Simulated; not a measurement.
Al: several calculations on one system

### Scan

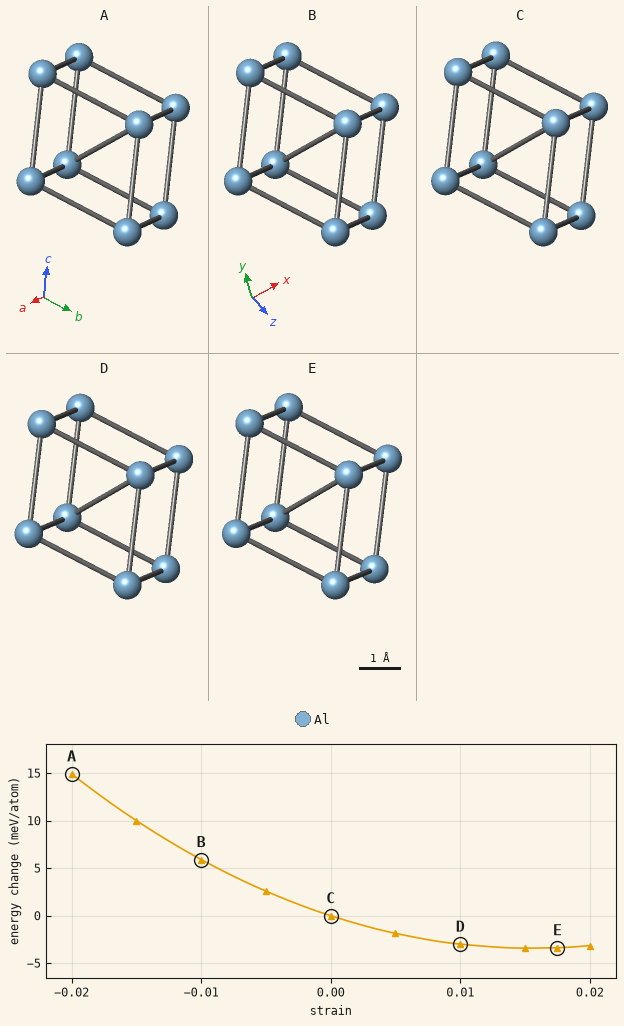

A scan of solid Al (Im-3m): the cell is strained equally along x and y, with the atoms kept at their fractional coordinates. x, y and z are the Cartesian axes of the input. The lettered frames are marked on the plot. A ball-and-stick model of the cell of the calculation, seen slightly off an axis.

Computed with DFT PBEsol, scalar-relativistic, plane waves, PAW. (plane-wave cutoff 420 eV; k-point mesh 20 × 20 × 20; occupations gaussian; smearing width 0.15 eV; no spin polarisation). Energies (free energies at the smearing named) are counted from the cell as listed in its source, which wasn't relaxed.

**Describe the profile.**

The lowest computed point lies at the strain 0.015 (−3.4 meV/atom). The end points stand at 14.9 meV/atom (−0.02) and −3.2 meV/atom (0.02). The unrelaxed reference is under a pressure of 2.2 GPa, which tilts the curve. The distortion takes the space group from Im-3m to I4/mmm. At the strain −0.02 the cell of the drawing goes a 2.756 → 2.719 Å, b 2.756 → 2.719 Å, c 2.756 → 2.719 Å, α 109.5° → 110.0°, β 109.5° → 110.0°, γ 109.5° → 108.4°.

The computed points:

| strain | energy change (meV/atom) |
| --- | --- |
| −0.0200 | 14.9 |
| −0.0150 | 10.0 |
| −0.0100 | 5.9 |
| −0.0050 | 2.6 |
| 0.0000 | 0.0 |
| 0.0050 | −1.9 |
| 0.0100 | −3.0 |
| 0.0150 | −3.4 |
| 0.0175 | −3.4 |
| 0.0200 | −3.2 |

### Scan

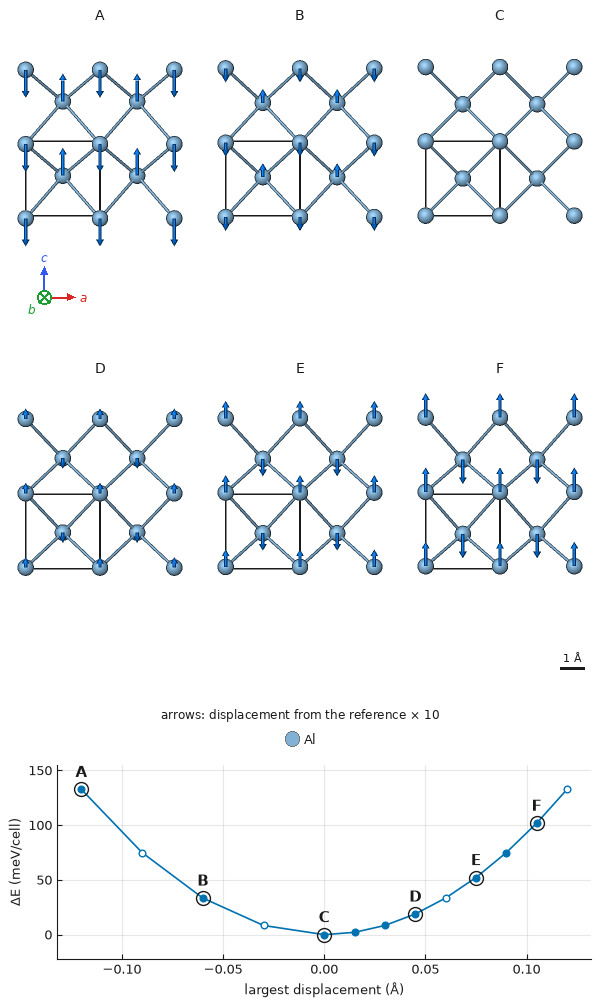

Energy scan for a crystal of Al (Im-3m), in which a normal mode of wave vector (1/2, 1/2, 1/2) of the primitive cell, folded into a doubled cell, (one arbitrary combination within a set of 3 degenerate modes) is frozen in with the cell fixed, the amplitude being the largest displacement of an atom. The lettered frames are marked on the plot. Hollow markers are points alike by symmetry, not computed again. A ball-and-stick model of the cell of the calculation, repeated 2 × 3 × 2 with one cell outlined, seen along the b axis. Blue arrows: displacements from the reference.

These are results of an electronic-structure code, DFT r2SCAN, scalar-relativistic, plane waves, PAW, not measurements. Settings: plane-wave cutoff 500 eV; k-point mesh 18 × 18 × 18; occupations gaussian; smearing width 0.15 eV; no spin polarisation. Energies (free energies at the smearing named) are counted from the relaxed crystal.

**Describe the profile.**

The harmonic wavenumber of the mode is 307 cm⁻¹, a stable vibration. The lowest computed point lies at the amplitude 0.00 Å (0.0 meV/cell). At the ends of the scan the energy is 132.6 meV/cell (−0.12 Å) and 132.6 meV/cell (0.12 Å). The well is symmetric. At the highest point the shortest interatomic distance is 2.63 Å, against 2.76 Å in the reference.

### Energy map

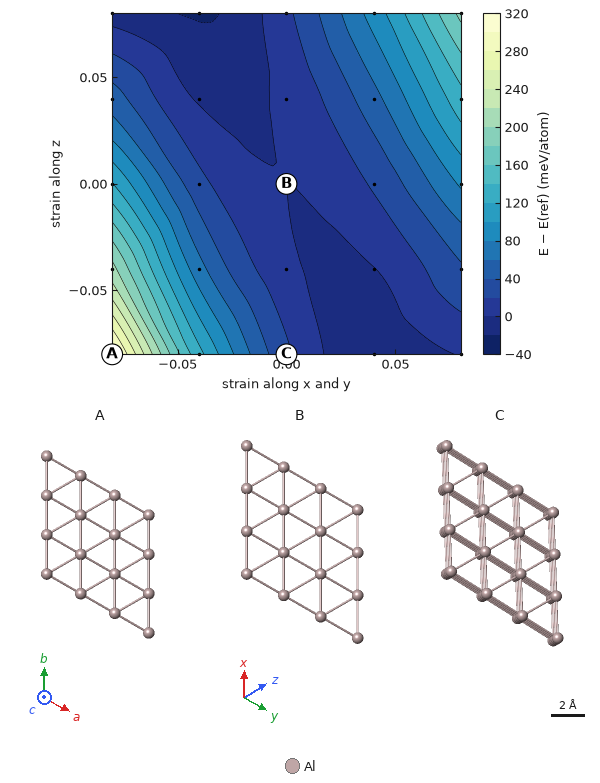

Energy scan for solid Al (Im-3m), in which the cell is strained equally along x and y and separately along z, with the atoms kept at their fractional coordinates. x, y and z are the Cartesian axes of the input. The map is interpolated between the computed points (dots). The lettered frames are marked on it. A ball-and-stick model of the cell of the calculation, repeated 3 × 3 × 3 with one cell outlined, seen along the c axis.

Level of theory: DFT r2SCAN, scalar-relativistic, plane waves, PAW. Set-up: plane-wave cutoff 500 eV; k-point mesh 26 × 26 × 26; occupations gaussian; smearing width 0.15 eV; no spin polarisation. Energies (free energies at the smearing named) are counted from the relaxed crystal.

> Describe the energy landscape.

In pairs of (strain along x and y; strain along z): the lowest computed point lies at (−0.040, 0.080) (−22 meV/atom), the highest at (−0.080, −0.080) (314 meV/atom). It lies on the edge of the grid, so the true minimum may be outside the range scanned. The pressure runs from −11.2 GPa at (0.080, 0.080) to 34.9 GPa at (−0.080, −0.080). The frames lie at A (−0.080, −0.080): 314 meV/atom, B (0.000, 0.000): 0 meV/atom, C (0.000, −0.080): 24 meV/atom.

The computed points:

Rows: strain along x and y; columns: strain along z; values in meV/atom.

```tsv
	−0.080	−0.040	0.000	0.040	0.080
−0.080	314	207	121	50	−9
−0.040	127	68	27	−2	−22
0.000	24	5	0	5	15
0.040	−12	0	23	53	89
0.080	1	37	83	133	185
```

### One mode

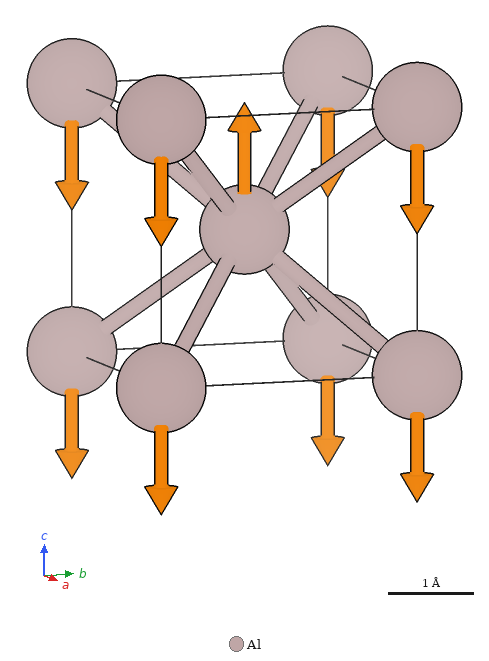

One vibrational mode of a crystal of Al at the zone centre of a doubled cell. The orange arrows give the relative displacements of the atoms. A ball-and-stick model of the conventional cell, seen slightly off an axis. Lengths and directions refer to the drawn axes.

Level of theory: DFT r2SCAN, scalar-relativistic, plane waves, PAW.

Input
```yaml
crystal:
  lattice:
    - [0.0, -3.1887371512, 0.0]
    - [-3.1887371512, 0.0, 0.0]
    - [0.0, 0.0, -3.1887371512]
  atoms:
    - { symbol: Al, position: [0.5, 0.5, 0.5] }
    - { symbol: Al, position: [0.0, 0.0, 0.0] }
basis:
  ecutwfc: 500
kpoints:
  mp_grid: { grid: [18, 18, 18] }
hamiltonian:
  xc: r2scan
scf:
  occupations: { method: gaussian, width: 0.15 }
output:
  eigenvalues: true
phonons:
  method: fd
  supercell: [1, 1, 1]
  amplitude: 0.02
  eigenvectors: true
  dielectric: false
```

Run as
```bash
dft run input.yaml --threads 2 --pin off --max-ram 5120MiB --backend cpu --events-out ev --progress --plain --runs-dir out
```

What mode is this, and where does it lie in the spectrum?

Answer. This is a triply degenerate mode (one member of the set is drawn) at 307 cm⁻¹, the only level (the three translations aside). All motion is along c; atoms of one kind move against one another, with no net shift of their sublattice. It changes sign from one half of the doubled cell to the other: it belongs to the zone boundary, q = (1/2, 1/2, 1/2) in the reciprocal vectors of the undoubled cell.

Wall times, where recorded: PBEsol single point (9 runs), 3.1 to 5.1 s each on one thread of Intel Xeon at 2.7 GHz; r2SCAN single point (34 runs), 5.9 to 28 s each on 2 threads of Intel Xeon at 2.5 GHz (Skylake/Cascade Lake); r2SCAN phonon run, 35 s on 2 threads of Intel Xeon at 2.5 GHz (Skylake/Cascade Lake). This isn't a like-for-like benchmark. The hosts were shared, and the program was a development build.
